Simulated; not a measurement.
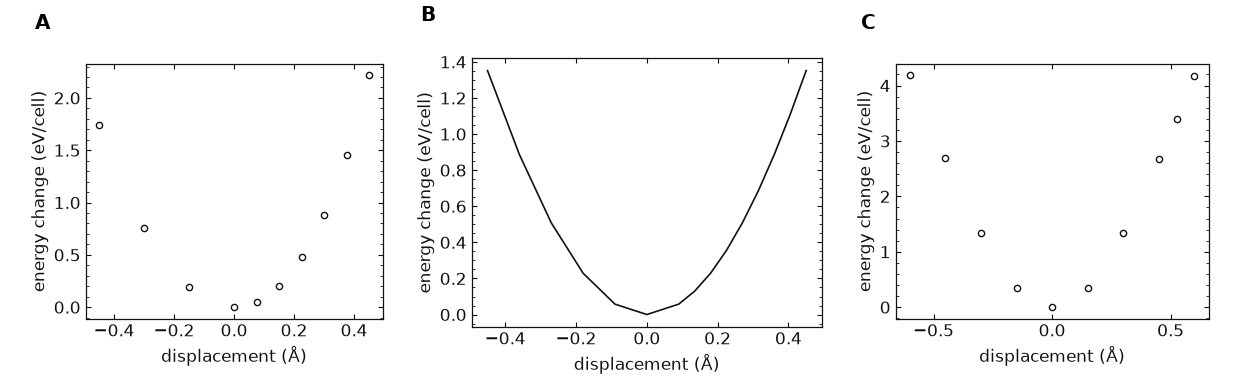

Each panel shows the energy change against displacement for one of these solids: Ga₂O₃, R-3c (No. 167), 9.6 Å³/atom, direction [0.70711, 0.70711, 0.0], moved atom 1; MoS₂, P-6m2 (No. 187), 27.7 Å³/atom, direction [0.0, 0.0, 1.0], moved atom 2; Si, Fd-3m (No. 227), 20.0 Å³/atom, direction [0.0, 0.0, 1.0], moved atom 1.

Method: one atom of a crystal moved along a line, all else fixed, by plane-wave density functional theory with PAW datasets, free energies less that of the undisturbed cell, pressure positive in compression; scalar-relativistic. Level: r2SCAN, no spin polarisation.

> Which panel belongs to which solid?

A is Ga₂O₃ (energy change from 0.00 eV/cell to 2.22 eV/cell); B is Si (energy change from 0.00 eV/cell to 1.35 eV/cell); C is MoS₂ (energy change from 0.00 eV/cell to 4.18 eV/cell).

For MoS₂, limits of the calculation: gap closes along the scan on a mesh chosen for the insulator.

For Si, limits of the calculation: reference crystal is not relaxed.

Timing: 30 of the runs behind this (r2SCAN single point; inputs of 8 to 10 atoms) needed 8.3 to 58 s of wall time each (median 29 s), on 1 to 2 threads of Intel Xeon at 2.5 GHz (Skylake/Cascade Lake) or virtual AMD Turin (Zen 5). The hosts were shared, so the times are rough. The program was a development build.
